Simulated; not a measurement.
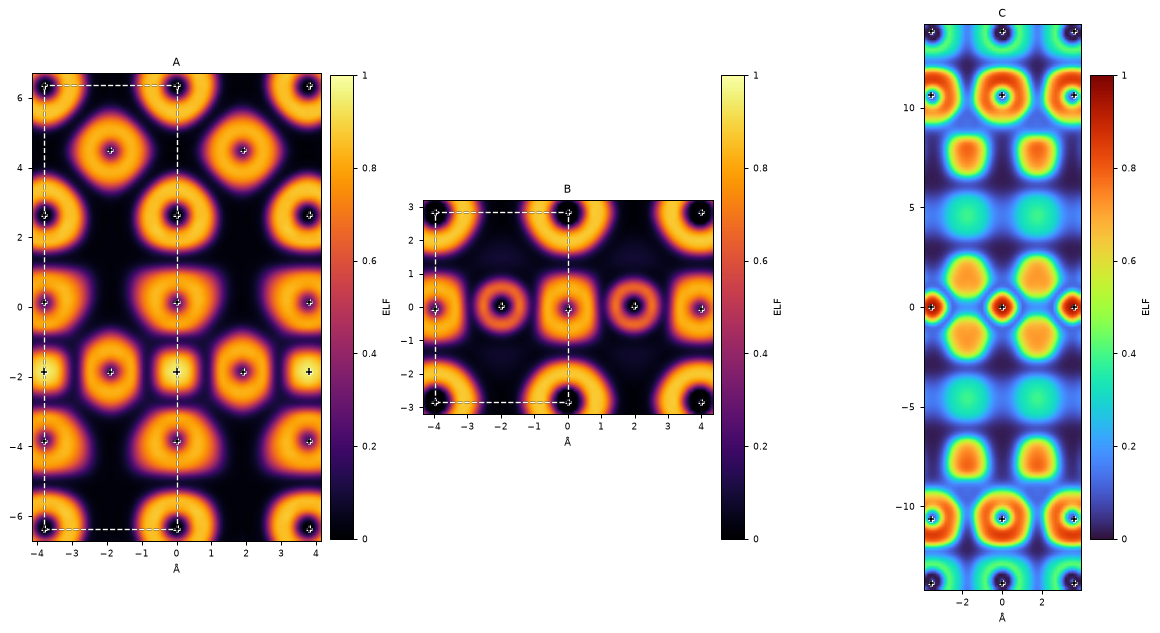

The ELF of 3 systems, each on a plane through atoms (crosses mark nuclei in the plane).

Theory: DFT PBEsol, scalar-relativistic, plane waves, PAW.

System 1: BaTiO$_{3}$, the (010) plane of the conventional cell. Space group Amm2; computed pressure about −4 GPa in this cell; computed without spin polarisation.

```
Ba Ti O
1.0
     3.98410    0.00000    0.00000
     0.00000    5.67410    0.00000
     0.00000    0.00000    5.69160
Ba Ti O
2 2 6
Direct
  0.00000 0.00000 0.00000
  0.00000 0.50000 0.50000
  0.50000 0.50000 0.00790
  0.50000 0.00000 0.50790
  0.00000 0.00000 0.49210
  0.00000 0.50000 0.99210
  0.50000 0.25440 0.24811
  0.50000 0.75440 0.74811
  0.50000 0.74560 0.24811
  0.50000 0.24560 0.74811
```

System 2: Sr$_{2}$CrO$_{4}$, the (100) plane of the conventional cell. Space group I4/mmm; a structure from a database of computed crystals, not necessarily the ambient phase; computed pressure about −6 GPa in this cell; spin-polarised.

```
CELL_PARAMETERS angstrom
3.80371 0.00000 0.00000
0.00000 3.80371 0.00000
0.00000 0.00000 12.70828
ATOMIC_POSITIONS crystal
Sr 0.50000 0.50000 0.14569
Sr 0.00000 0.00000 0.64569
Sr 0.00000 0.00000 0.35431
Sr 0.50000 0.50000 0.85431
Cr 0.00000 0.00000 0.00000
Cr 0.50000 0.50000 0.50000
O 0.50000 0.50000 0.34318
O 0.00000 0.00000 0.84318
O 0.00000 0.00000 0.15682
O 0.50000 0.50000 0.65682
O 0.00000 0.50000 0.00000
O 0.50000 0.00000 0.50000
O 0.50000 0.00000 0.00000
O 0.00000 0.50000 0.50000
```

System 3: TlCrSe$_{2}$, the (010) plane of the conventional cell. Space group R-3m; a structure from a database of computed crystals, not necessarily the ambient phase; computed pressure about −3 GPa in this cell; spin-polarised.

```cif
data_structure
_symmetry_space_group_name_H-M 'P 1'
_symmetry_Int_Tables_number 1
_cell_length_a 3.5889
_cell_length_b 3.5889
_cell_length_c 27.6702
_cell_angle_alpha 90.000
_cell_angle_beta 90.000
_cell_angle_gamma 120.000
_cell_volume 308.66
loop_
_atom_site_label
_atom_site_type_symbol
_atom_site_fract_x
_atom_site_fract_y
_atom_site_fract_z
_atom_site_occupancy
Cr1 Cr 0.00000 0.00000 0.00000 1
Cr2 Cr 0.66667 0.33333 0.33333 1
Cr3 Cr 0.33333 0.66667 0.66667 1
Tl1 Tl 0.33333 0.66667 0.16667 1
Tl2 Tl 0.00000 0.00000 0.50000 1
Tl3 Tl 0.66667 0.33333 0.83333 1
Se1 Se 0.33333 0.66667 0.05130 1
Se2 Se 0.00000 0.00000 0.38463 1
Se3 Se 0.66667 0.33333 0.71797 1
Se4 Se 0.33333 0.66667 0.28203 1
Se5 Se 0.00000 0.00000 0.61537 1
Se6 Se 0.66667 0.33333 0.94870 1
```

**Which map belongs to which system?**

Panel A is system 2, Sr$_{2}$CrO$_{4}$: the plane holds Sr, Cr and O. Cr–O (1.90 Å): the ELF peaks at about 0.80 in the valence shell of O, 0.6 Å from its nucleus, and is about 0.20 at the midpoint (no localised pair shows between them). Panel B is system 1, BaTiO$_{3}$: the plane holds Ba, Ti and O. Ba–O (2.80 Å): the ELF is about 0.15 at the midpoint (an ionic contact with no shared pair). Panel C is system 3, TlCrSe$_{2}$: the plane holds Cr, Tl and Se. Tl–Se (3.19 Å): the ELF is about 0.20 at the midpoint.

Time and hardware: 3 timed runs behind this (PBEsol single point; inputs of 4 to 7 atoms) took 26 s to 5.3 min of wall time each, on 1 to 2 threads of Arm Neoverse V1 or Arm Neoverse V2. Launch command of the longest: `dft run input.yaml --threads 2 --pin off --max-ram 5120MiB --backend cpu --events-out ev --progress --plain --runs-dir out`. The hosts were shared, and the program was a development build.
